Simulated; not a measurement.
YCuO2, space group R-3m:H (No. 166), a = 3.531 Å, b = 3.531 Å, c = 17.018 Å, α = 90.00°, β = 90.00°, γ = 120.00°

```csv
site,Wyckoff,x,y,z
Y,3b,0.6667,0.3333,0.8333
Cu,3a,0.0000,0.0000,0.0000
O,6c,0.3333,0.6667,0.7734
```

Source: the end point of a relaxation in a fixed cell with DFT PBE, scalar-relativistic, plane waves, PAW.

Describe the coordination of Y.

Answer. YO6: a clearly distorted octahedron (coordination number 6, S = 2.28; next best trigonal prism, S = 17.2). Bonds: 6 × Y–O 2.28 Å. The next neighbour, not counted, lies at 3.49 Å.

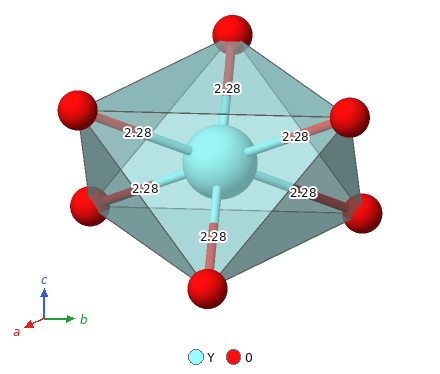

The polyhedron about Y. Continuous shape measures are computed against ideal polyhedra (0 is ideal; above about 3 the distortion is strong).

The PBE relaxation behind this (4 atoms in its input) took 29 s of wall time on one thread (processor not recorded). The program was a development build.
